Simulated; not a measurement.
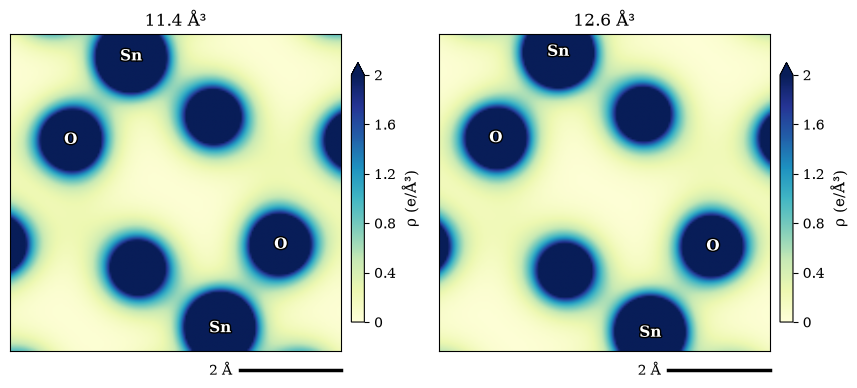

SnO₂. The valence electron density of cells scaled evenly to different volumes (given per atom above each panel), on the (111) plane of each (indices in the axes of the cell below), at one length scale and on one colour scale.

Theory: Kohn-Sham DFT of a periodic cell, r2SCAN with D4, built-in PAW.

In a PAW calculation such maps are meaningful between the atoms, not at the nuclei.

The largest cell:

```cif
data_structure
_symmetry_space_group_name_H-M 'P 1'
_symmetry_Int_Tables_number 1
_cell_length_a 4.8309
_cell_length_b 4.8309
_cell_length_c 3.2490
_cell_angle_alpha 90.000
_cell_angle_beta 90.000
_cell_angle_gamma 90.000
_cell_volume 75.82
loop_
_atom_site_label
_atom_site_type_symbol
_atom_site_fract_x
_atom_site_fract_y
_atom_site_fract_z
_atom_site_occupancy
Sn1 Sn 0.50000 0.50000 0.50000 1
Sn2 Sn 0.00000 0.00000 0.00000 1
O1 O 0.80710 0.19290 0.50000 1
O2 O 0.69290 0.69290 0.00000 1
O3 O 0.19290 0.80710 0.50000 1
O4 O 0.30710 0.30710 0.00000 1
```

| volume (Å³/atom) | Sn–O contact in the plane (Å) | ρ at its midpoint (e/Å³) | pressure (GPa) | gap on the mesh (eV) | 
| --- | --- | --- | --- | --- |
| 11.45 | 2.030 | 0.692 | 12.3 | 2.47 | 
| 11.92 | 2.058 | ? | ? | ? | 
| 12.64 | 2.098 | 0.600 | −9.6 | 1.27 | 

> Estimate the missing row, and compare with the calculation.

Over the known rows ln ρ falls by 2.10 per Å of Sn–O distance (the line through the two), which gives 0.653 e/Å³ at 2.058 Å; the calculation gives 0.653 e/Å³. For the pressure, a straight line in volume between the neighbouring rows gives 3.7 GPa; the calculation gives 2.0, lower because pressure rises ever faster on compression. For the gap on the mesh, a straight line in volume between the neighbouring rows gives 2.00 eV; the calculation gives 1.96.

Timing: 3 timed runs behind this (r2SCAN+D4 single point; inputs of 6 atoms) took 10 s of wall time each, on 2 threads of Arm Neoverse V1. Launch command: `dft run input.yaml --threads 2 --pin off --max-ram 5120MiB --backend cpu --events-out ev --progress --plain --runs-dir out`. The hosts were shared with other jobs. The program was a development build.
